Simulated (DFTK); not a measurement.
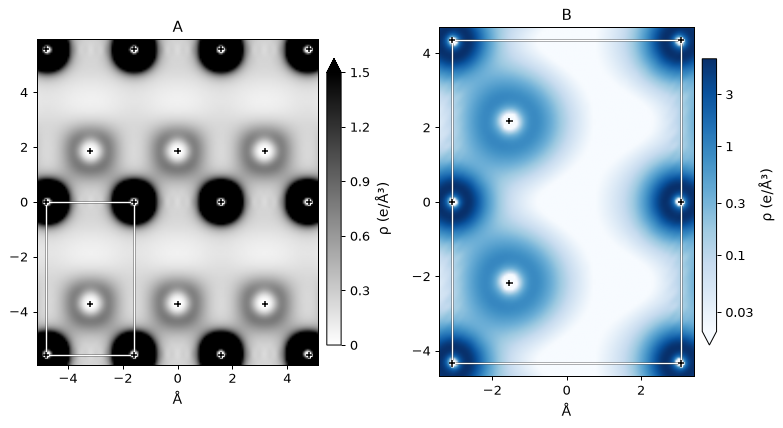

The valence charge density (pseudo) of 2 systems, each on a plane through atoms (crosses mark nuclei in the plane).

These are results of Kohn-Sham DFT of a periodic cell, LDA, cp2k.nc.sr.LDA.v0_1.semicore.gth in DFTK, not measurements.

System 1: MoP, the (110) plane of the conventional cell. Space group P-6m2; computed pressure about −11 GPa in this cell.

```
Mo P
1.0
     3.22300    0.00000    0.00000
    -1.61150    2.79120    0.00000
     0.00000    0.00000    3.19100
Mo P
1 1
Direct
  0.00000 0.00000 0.00000
  0.33333 0.66667 0.50000
```

System 2: CdSe, the (110) plane of the conventional cell. Space group F-43m; a cell that goes back to a database of computed crystals (as listed there, or changed since), not necessarily the ambient phase; computed pressure about −4 GPa in this cell.

```
Cd Se
1.0
     6.14054    0.00000    0.00000
     0.00000    0.00000   -6.14054
     0.00000    6.14054    0.00000
Cd Se
4 4
Direct
  0.50000 0.50000 0.00000
  0.00000 0.50000 0.50000
  0.00000 0.00000 0.00000
  0.50000 0.00000 0.50000
  0.25000 0.75000 0.25000
  0.75000 0.75000 0.75000
  0.75000 0.25000 0.25000
  0.25000 0.25000 0.75000
```

### Which map belongs to which system?

Panel A is system 1, MoP: the plane holds Mo and P. Mo–P (2.45 Å): the density is about 0.54 e/Å³ at the midpoint. Panel B is system 2, CdSe: the plane holds Cd and Se. Cd–Se (2.66 Å): ρ is about 0.36 e/Å³ halfway.

Run times: of two timed runs behind this (LDA band structure; inputs of 2 atoms), the shorter needed 1.9 min of wall time and the longer 2.9 min, on one thread of AMD EPYC 7R43 (Zen 3) or Intel Xeon 6975P-C (Granite Rapids). Launch command: `julia --threads=1 run.jl`. The hosts were shared with other jobs.
